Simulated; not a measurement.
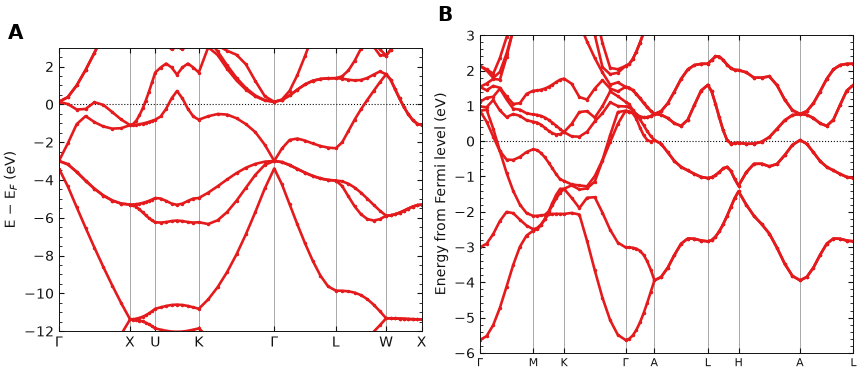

Two computed band structures (energies from the Fermi level, put mid-gap where there is a gap).

Match each plot to its system.
1. Zr, space group P6_3/mmc, 2 atoms in the cell; PBE, the program
2. P, space group Fd-3m (No. 227), 2 atoms in the cell; PBE, the program

A is 2 (P: metal, path Γ–X–U–K–Γ–L–W–X); B is 1 (Zr: metal, path Γ–M–K–Γ–A–L–H–A–L).

Time and hardware: of two timed runs behind this (inputs of 2 atoms), the shorter took 9.4 s of wall time and the longer 14 s, on one thread (processor not recorded). The program was a development build.
